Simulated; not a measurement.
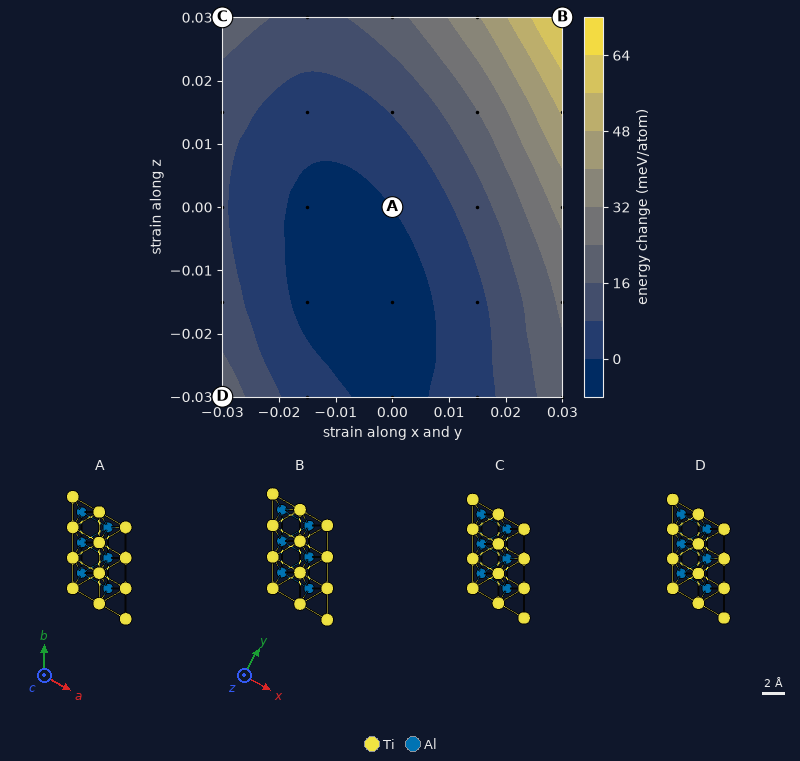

A scan of solid TiAl (P-6m2): the cell is strained equally along x and y and separately along z, with the atoms kept at their fractional coordinates. x, y and z are the Cartesian axes of the input. The map is interpolated between the computed points (dots). The lettered frames are marked on it. A ball-and-stick model of the cell of the calculation, repeated 2 × 3 × 1 with one cell outlined, seen along the c axis.

Computed with DFT PBEsol, scalar-relativistic, plane waves, PAW. Settings: plane-wave cutoff 420 eV; k-point mesh 18 × 18 × 10; occupations gaussian; smearing width 0.15 eV; no spin polarisation. Energies (free energies at the smearing named) are counted from the cell as listed in its source, which wasn't relaxed.

> Where is the lowest point of the map, and what else does it tell?

In pairs of (strain along x and y; strain along z): the lowest computed point lies at (0.000, −0.015) (−3.3 meV/atom), the highest at (0.030, 0.030) (66.4 meV/atom). The valley is tilted: raising the in-plane strain is made harder by raising the strain along z. Over the ranges scanned the energy rises more along the first axis, the in-plane strain. The pressure runs from −10.4 GPa at (0.030, 0.030) to 8.2 GPa at (−0.030, −0.030). The frames lie at A (0.000, 0.000): 0.0 meV/atom, B (0.030, 0.030): 66.4 meV/atom, C (−0.030, 0.030): 19.7 meV/atom, D (−0.030, −0.030): 20.9 meV/atom.

Cost: 25 of the runs behind this (PBEsol single point; inputs of 2 atoms) needed 13 to 23 s of wall time each (median 15 s), on one thread of Intel Xeon at 2.5 GHz (Skylake/Cascade Lake). Launch command: `dft run input.yaml --threads 1 --pin off --max-ram 2560MiB --backend cpu --events-out ev --progress --plain --runs-dir out`. The hosts were shared, so the times are rough. The program was a development build.
